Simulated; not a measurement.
WC (slab)

```
CELL_PARAMETERS angstrom
2.89841 0.00000 0.00000
-1.44921 3.78100 0.00000
0.00000 0.00000 24.69871
ATOMIC_POSITIONS crystal
W 0.72036 0.44073 0.30366
C 0.00709 0.01418 0.31633
W 0.44073 0.88145 0.37966
C 0.72745 0.45490 0.39233
W 0.16109 0.32218 0.45567
C 0.44781 0.89563 0.46833
W 0.88145 0.76290 0.53167
C 0.16818 0.33635 0.54433
W 0.60181 0.20363 0.60767
C 0.88854 0.77708 0.62034
W 0.32218 0.64435 0.68367
C 0.60890 0.21780 0.69634
```

Not relaxed (largest force component 1.8 eV/Å).

Computed with an electronic-structure code, DFT PBEsol, scalar-relativistic, plane waves, PAW.

Question: What will maps of the valence pseudo-density and electron localisation function show?

Answer: W–C (2.19 Å): the density is about 0.69 e/Å³ at the midpoint; the ELF peaks at about 0.80 in the valence shell of C, 0.7 Å from its nucleus, and is about 0.35 at the midpoint.
W–W (2.90 Å): ρ at the midpoint is about 0.35 e/Å³; the ELF is about 0.40 at the midpoint.

Question: Metal or insulator at this level of theory?

Answer: It has no gap at the Fermi level in this calculation.

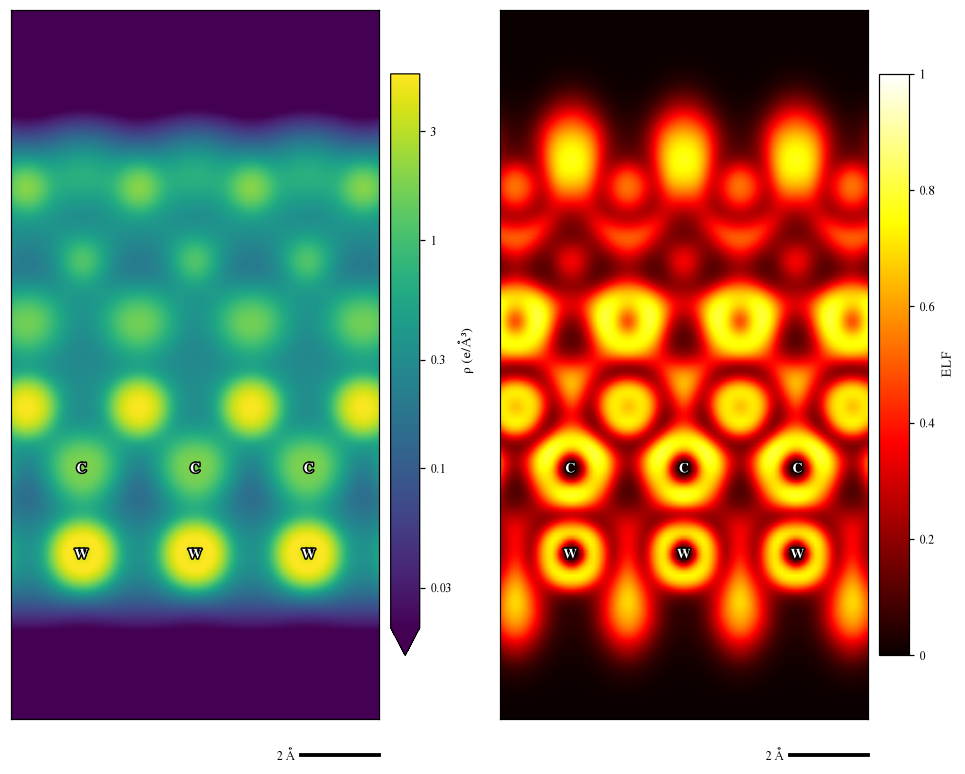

Computed valence pseudo-density and electron localisation function on the (010) plane of the calculation cell, a cut from vacuum to vacuum, in this order. Atoms just off the plane (W, 0.4 Å away and C, 0.4 Å away) can leave unmarked features too.

In a PAW calculation such maps are meaningful between the atoms, not at the nuclei.

Run time: the PBEsol single point behind this (12 atoms in its input) needed 55 s (wall time) on one thread of AMD EPYC 9R45 (Zen 5), with a peak memory of 0.98 GiB. Launch command: `dft run input.yaml --threads 1 --pin off --max-ram 2560MiB --backend cpu --events-out ev --progress --plain --runs-dir out`. The host was shared with other jobs. The program was a development build.
